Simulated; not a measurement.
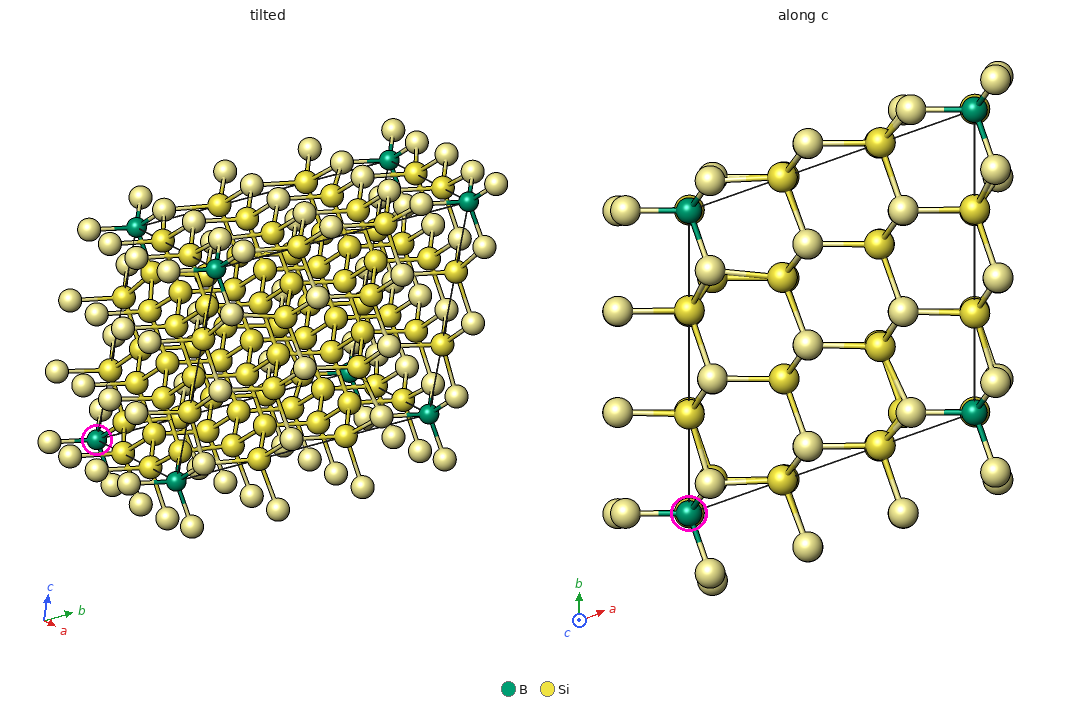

Drawn in the ball-and-stick manner and seen slightly off an axis and along the c axis. The lines enclose the simulation cell; boundary atoms appear with their images. The first bonded neighbours in the surrounding cells are also shown, in fainter colours.

The composition is Si53B.

### How do the bonded atoms link up through the crystal?

The bonds build a three-dimensional framework.

### Describe the circled atom and its bonds.

It is the only boron atom in the cell, bonded to four Si in a tetrahedral arrangement.

### Count the bonded neighbours of each element.

By the bonds in the drawing, the coordination numbers are Si 4.

The structure comes from a measured structure from the Crystallography Open Database, repeated into a supercell with a point defect put in. The atoms were relaxed in a fixed cell with the program, DFT, PBE, plane-wave PAW, scalar-relativistic, frozen cores.

The run behind this (54 atoms in its input) took 2.3 min on 4 threads of Intel Xeon 6975P-C (Granite Rapids), with a peak memory of 4.1 GiB. The host was shared, and the program was a development build.
